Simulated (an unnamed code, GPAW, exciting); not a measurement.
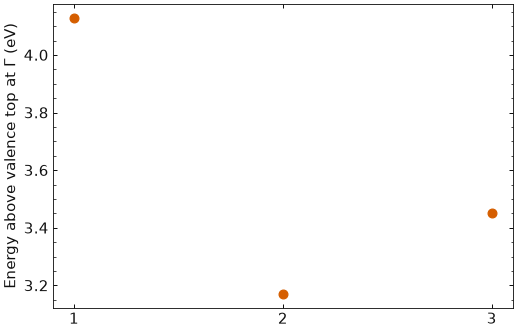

Lowest conduction level at Γ, counted from the valence-band top at Γ, by several methods on one cell of zincblende MgS, space group F-43m (No. 216), 2 atoms in the primitive cell; cubic a = 5.666 Å. All runs are without spin-orbit coupling and carry no moments.

> Which column is which method? They are LDA, PBE and r2SCAN.

1 is r2SCAN; 2 is LDA; 3 is PBE.

```
method   program  Γ (eV)
   LDA  exciting    3.17
   PBE   unnamed    3.45
r2SCAN      GPAW    4.13
```

Settings. LDA: all-electron LAPW+lo, shipped species files with second energy derivatives, valence relativity iora*, 8×8×8 k mesh, Gaussian smearing of 0.01 eV (exciting). PBE: unnamed-code PAW, 8×8×8 k mesh, 420 eV cutoff, Gaussian smearing of 0.02 eV (unnamed code). r2SCAN: GPAW PAW data sets (gpaw-data 1.2.1), 5×5×5 k mesh, 550 eV cutoff, Fermi-Dirac smearing of 0.001 eV (GPAW 26.7.0).

These are three of the 4 methods that were run on this cell. The runs come from different programs and meshes, which adds differences of its own. LDA, GGA and most meta-GGA functionals understate gaps. The usual form of MgS is rocksalt. r2SCAN: the k mesh is coarse. r2SCAN: energy and the plain gap are those of the semilocal run; the hybrids' values are one shot on its orbitals and mesh. r2SCAN: the PAW data sets were made with another functional.

Wall times with 2 atoms in the input: PBE single point in the unnamed code, 1.3 s on one thread of Intel Xeon at 2.3 GHz. Time covers all that its run computed. The hosts were shared, and the unnamed code was a development build.
